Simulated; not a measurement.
MoS$_{2}$

The calculation's input:

```
crystal:
  lattice:
    - [1.5965458369, 0.9217661687, 6.076940182]
    - [-1.5965458369, 0.9217661687, 6.076940182]
    - [0.0, -1.8435323375, 6.076940182]
  atoms:
    - { symbol: Mo, position: [0.0, 0.0, 0.0] }
    - { symbol: S, position: [0.7525772587, 0.7525772587, 0.7525772587] }
    - { symbol: S, position: [0.2474227413, 0.2474227413, 0.2474227413] }
kpoints:
  mp_grid: { grid: [6, 6, 6] }
hamiltonian:
  xc: pbesol
scf:
  occupations: { method: fermi_dirac, width: 0.02 }
  n_extra_bands: 4
output:
  forces: true
  stress: true
  eigenvalues: true
  write_density: true
  write_potential: true
  elf: true
  volumetric_format: npy
```

Run with:

```sh
dft run input.yaml --threads 4 --pin off --max-ram 3686MiB --backend cpu --events-out ev --progress --plain --runs-dir out
```

Below, planes, directions and counts refer to the conventional cell (a = 3.19 Å, b = 3.19 Å, c = 18.23 Å, α = 90.00°, β = 90.00°, γ = 120.00°).

Space group R-3m; started from the measured structure prototype, which need not be the ambient phase; computed pressure about −3 GPa in this cell; computed without spin polarisation.

Computed with an electronic-structure code, DFT, PBEsol, plane waves, PAW.

**What will maps of the valence pseudo-density and electron localisation function show?**

Mo–S (2.42 Å): the density is about 0.56 e/Å³ at the midpoint; the ELF peaks at about 0.85 in the valence shell of S, 0.8 Å from its nucleus, and is about 0.40 at the midpoint.

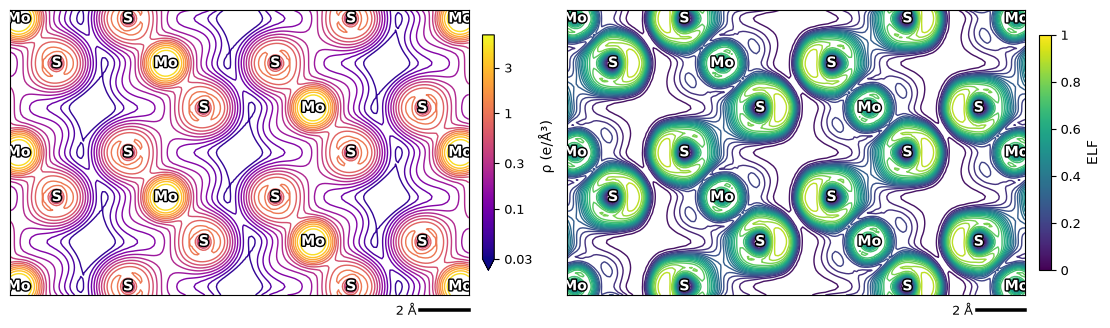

Computed valence pseudo-density and electron localisation function on the (110) plane of the conventional cell, in this order. 

Core electrons are frozen (PAW), and the valence fields are smoothed inside the atomic spheres.

Time and hardware: the PBEsol single point behind this (3 atoms in its input) took 2.4 s of wall time on 4 threads (processor not recorded). The program was a development build.
